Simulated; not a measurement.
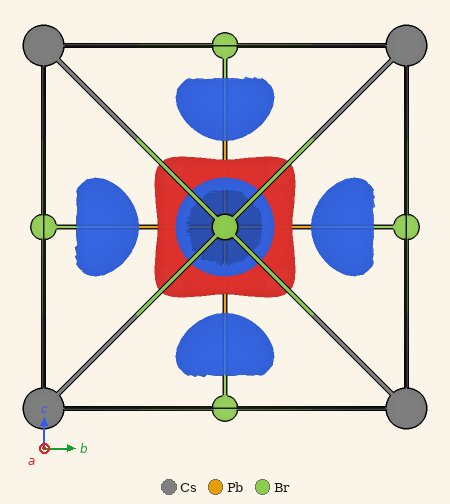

Figure. CsPbBr$_{3}$. Density of the crystal less the densities of its Pb sublattice and of the rest (Cs and Br), each computed alone with the atoms in place (the rest with spin, the Pb sublattice without): blue surfaces at +0.02 and red ones at −0.02 e/Å³, in the conventional cell seen along the a axis (the regions close to the nuclei are left out). Cores are masked to 1.0 Å (Cs), 0.9 Å (Pb) and 0.8 Å (Br).

Space group Pm-3m.

The calculation used DFT PBE, scalar-relativistic, plane waves, PAW.

In a PAW calculation such maps are meaningful between the atoms, not at the nuclei.

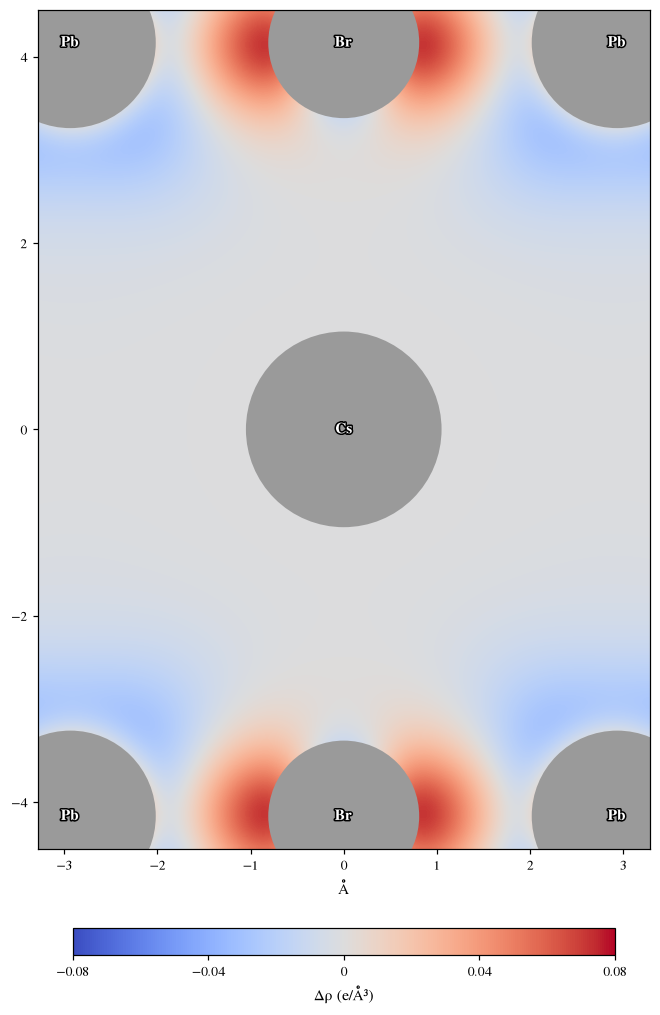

The same field as a map on the (11̄0) plane of the conventional cell, with grey discs over the atomic cores.

> Which way does charge flow, and where does it go?

Over the whole cell, outside the masked cores, the largest gain, 0.07 e/Å³, lies 0.9 Å from a bromine nucleus, and the largest loss, 0.03 e/Å³, lies 1.3 Å from a lead nucleus. About 0.5 e is rearranged for each Pb atom. By Bader's partition Pb carries +1.12 e, so it gives electrons to the rest.

> How much energy binds the Pb sublattice to the rest, with both frozen?

E(crystal) − E(Pb sublattice) − E(rest) is −7.5 eV for each Pb atom (negative: bound). The references are the frozen sublattices, not the elements, so this isn't a formation energy. A moment in a sublattice run without spin would make it less negative.

Run times: 24 s (whole crystal), 18 s (the rest) and 3.2 s (sublattice Pb), on 2 threads of Arm Neoverse N1, with other jobs on the host.
